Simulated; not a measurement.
Take the following structure.

```
N Er
1.0
     4.84810    0.00000    0.00000
     0.00000    4.84810    0.00000
     0.00000    0.00000    4.84810
N Er
4 4
Cartesian
  2.4240 0.0000 0.0000
  2.4240 2.4240 2.4240
  0.0000 0.0000 2.4240
  0.0000 2.4240 0.0000
  0.0000 0.0000 0.0000
  0.0000 2.4240 2.4240
  2.4240 0.0000 2.4240
  2.4240 2.4240 0.0000
```

### Work out the structure from the coordinates.

Its composition is ErN. Space group: Fm-3m (No. 225). Lattice: face-centred cubic. Its structure type: rock salt (NaCl type). The cell comprises 4 formula units: 4 Er, 4 N. N bonds to six Er in an octahedral arrangement at 2.42 Å. The coordination shell of Er holds six N in an octahedral arrangement at 2.42 Å. The bonds build a three-dimensional framework.

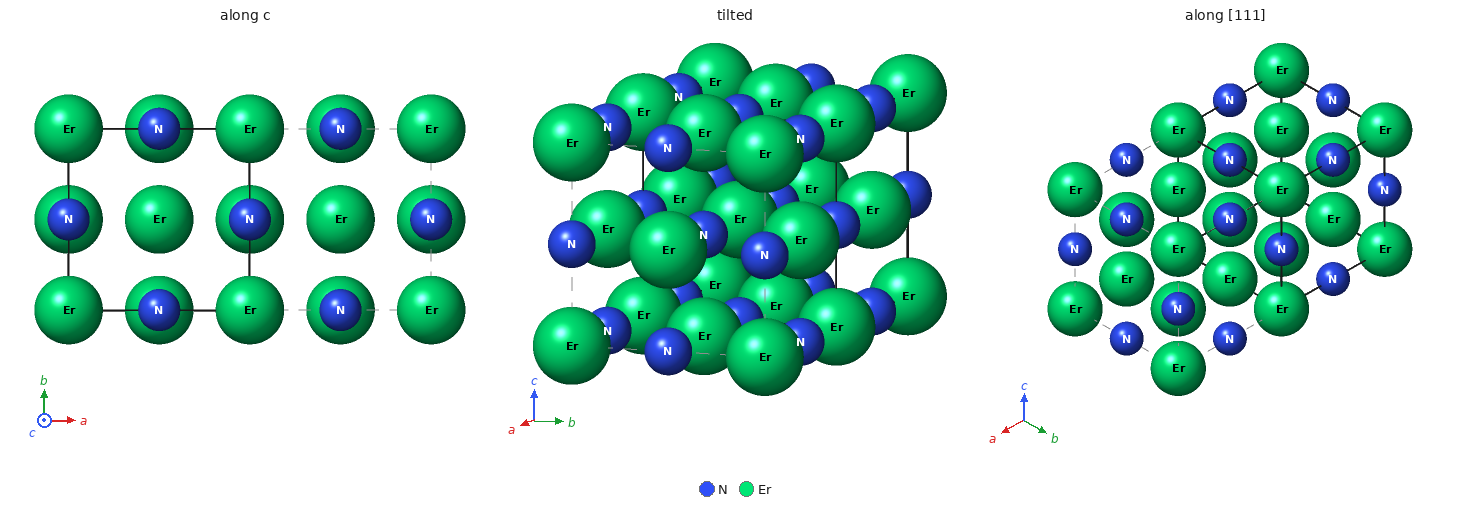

Shown here is a spheres-only view of the crystal, taken along the c axis, slightly off an axis and along [111]. The solid box is one conventional unit cell, and 2×1×1 cells are shown. Colours: erbium green, nitrogen blue.

The initial geometry was a structure as deposited in the Crystallography Open Database. Earlier steps of the study may have refined or changed the cell and positions. It was set up as input for a calculation with the program.

Cost: the run behind this (2 atoms in its input) lasted 0.03 s of wall time on 2 threads of Arm Neoverse N1. Launch command: `dft run input.yaml --threads 2 --pin off --max-ram 5120MiB --backend cpu --events-out ev --progress --plain --runs-dir out`. The host was shared, so the time is rough. The program was a development build.
